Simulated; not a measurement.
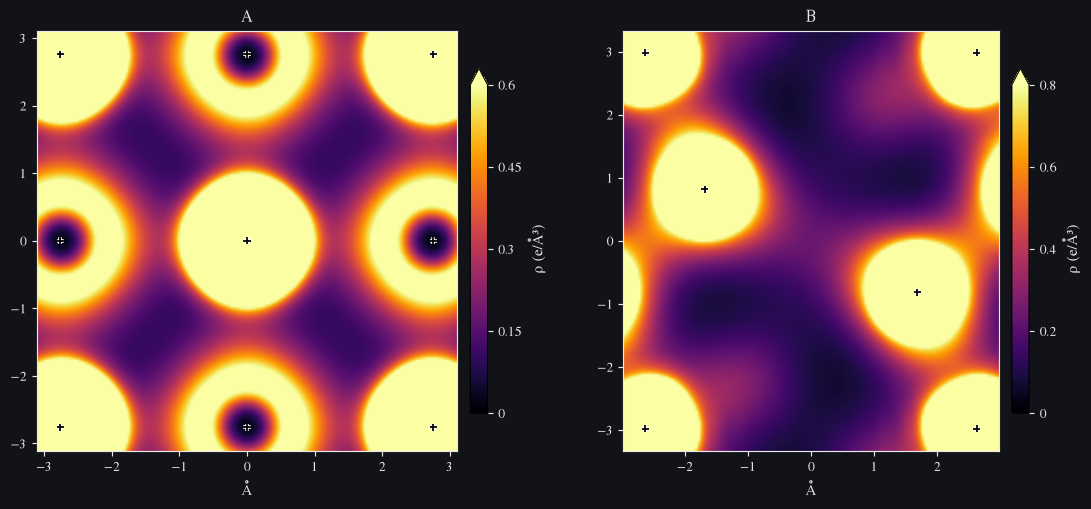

The valence electron density of 2 systems, each on a plane through atoms (crosses mark nuclei in the plane).

All numbers below come from DFT, HSE06, plane waves, PAW.

System 1: LuP, the (001) plane of the conventional cell. Space group Fm-3m; started from the rocksalt prototype, which need not be the ambient phase.

```
Lu P
1.0
     5.51991    0.00000    0.00000
     0.00000    5.51991    0.00000
     0.00000    0.00000    5.51991
Lu P
4 4
Direct
  0.00000 0.00000 0.00000
  0.50000 0.50000 0.00000
  0.50000 0.00000 0.50000
  0.00000 0.50000 0.50000
  0.50000 0.00000 0.00000
  0.00000 0.50000 0.00000
  0.00000 0.00000 0.50000
  0.50000 0.50000 0.50000
```

System 2: FeAs2, the (001) plane of the conventional cell. Space group Pnnm; a structure from a database of computed crystals, not necessarily the ambient phase; started from the database structure prototype, which need not be the ambient phase; computed pressure about −3 GPa in this cell; computed without spin polarisation.

```yaml
crystal:
  lattice:
    - [5.25013, 0.00000, 0.00000]
    - [0.00000, 5.96657, 0.00000]
    - [0.00000, 0.00000, 2.87228]
  atoms:
    - { symbol: Fe, position: [0.00000, 0.00000, 0.00000] }
    - { symbol: Fe, position: [0.50000, 0.50000, 0.50000] }
    - { symbol: As, position: [0.17867, 0.36303, 0.00000] }
    - { symbol: As, position: [0.82133, 0.63697, 0.00000] }
    - { symbol: As, position: [0.67867, 0.13697, 0.50000] }
    - { symbol: As, position: [0.32133, 0.86303, 0.50000] }
```

Q: Which map belongs to which system?

A: Panel A is system 1, LuP: the plane holds Lu and P. Lu–P (2.76 Å): the density is about 0.29 e/Å³ at the midpoint. Panel B is system 2, FeAs2: the plane holds Fe and As. Fe–As (2.36 Å): the density is about 0.55 e/Å³ at the midpoint.

Of two timed runs behind this (HSE06 single point; inputs of 2 to 6 atoms), the shorter took 22 s of wall time and the longer 3.6 min, on 2 to 4 threads of Arm Neoverse V1 or Arm Neoverse V2. Launch command of the longer: `dft run input.yaml --threads 4 --pin off --max-ram 4608MiB --backend cpu --events-out ev --progress --plain --runs-dir out`. The hosts were shared, so the times are rough. The program was a development build.
